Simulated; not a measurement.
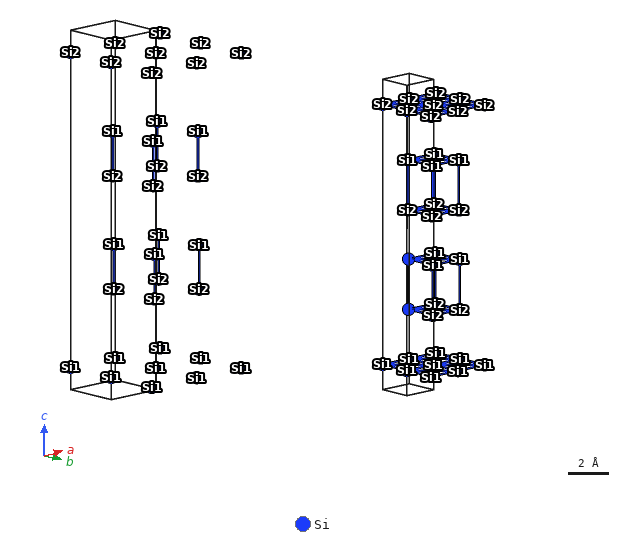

Two geometries of solid Si (set up in R-3m) (coarse preliminary run), drawn at one scale. One is the start of a relaxation, the other its converged end. The picture is a ball-and-stick view of the conventional cell (3 times the calculation's cell), repeated 2 × 2 × 1 with one cell outlined, seen from a free direction. Lengths and directions refer to the drawn axes.

Computed with DFT PBE, scalar-relativistic, plane waves, PAW. (plane-wave cutoff 420 eV; k-point mesh 6 × 6 × 6; occupations gaussian; smearing width 0.1 eV; no spin polarisation; cell and atoms relaxed; force threshold 0.0325 eV/Å; at most 70 steps)

> Which geometry has the lower energy?

The right one is the relaxed one. Case: 4 of 4 Li taken out, relaxed. The largest moves relative to the cell, 0.30 Å, are those of Si1 and Si2. Si1 goes along +c. The volume changes by −69.1 %, with a = b 4.339 → 2.596 Å (−40.2 %), c 18.431 → 15.915 Å (−13.6 %). Among the contacts that change: Si1–Si1 4.339 → 2.596 Å, Si1–Si2 2.283 → 2.577 Å. The space group stays R-3m (No. 166). The energy falls by 1971 meV per atom in 11 accepted moves (13 points after the start). The largest force component goes from 0.055 to 0.00055 eV/Å. Pressure: −3.00 GPa at the start and −0.05 GPa at the end. The line search rejected the trial step at point 9 of the run, counted from 0. The SCF was repeated once at an unchanged geometry on a basis and grid sized afresh for the cell, which shifted the energy by 0.3 meV per atom at most.

Cost: the PBE cell relaxation behind this (2 atoms in its input) took 4.2 s of wall time on 2 threads of AMD EPYC 9R45 (Zen 5), with a peak memory of 0.41 GiB. The command was `dft run input.yaml --threads 2 --pin off --max-ram 5120MiB --backend cpu --events-out ev --progress --plain --runs-dir out`. The host was shared with other jobs. The program was a development build.
